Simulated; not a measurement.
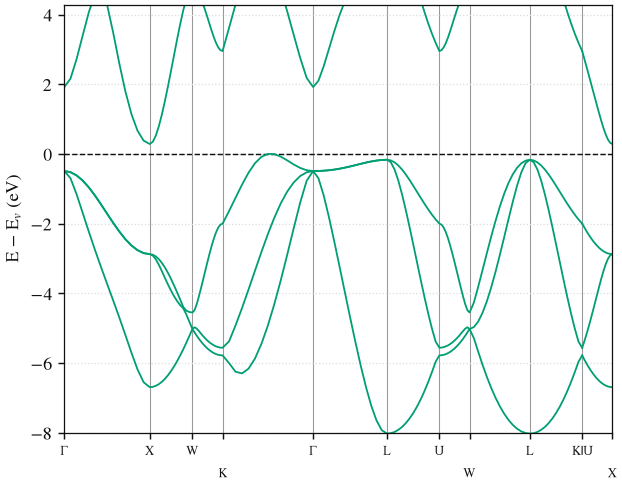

Write a caption that states what the plot shows.

Band structure of rocksalt GaN, space group Fm-3m (No. 225), 2 atoms in the primitive cell (cubic a = 4.270 Å). Computed with an electronic-structure code: BLYP, built-in PAW, no spin polarisation, no spin-orbit coupling, 11×11×11 k mesh, 420 eV cutoff, Fermi-Dirac smearing of 0.05 eV. Energies are counted from the top of the valence band.

The bands leave a gap. The gap along this path is 0.29 eV and indirect, from the valence-band top between K and Γ to the conduction-band bottom at X; the smallest direct gap is 2.41 eV, at Γ. The direct gaps are 2.41 eV at Γ, 4.95 eV at U and 3.16 eV at X.

The PAW data sets were made with another functional. LDA, GGA and most meta-GGA functionals understate gaps. The cell is at 8 GPa in this functional. The usual form of GaN is wurtzite.

Time and hardware: the BLYP band structure behind this (2 atoms in its input) needed 1.5 s (wall time) on 2 threads of Arm Neoverse V1, with a peak memory of 0.28 GiB. The host was shared, and the program was a development build.
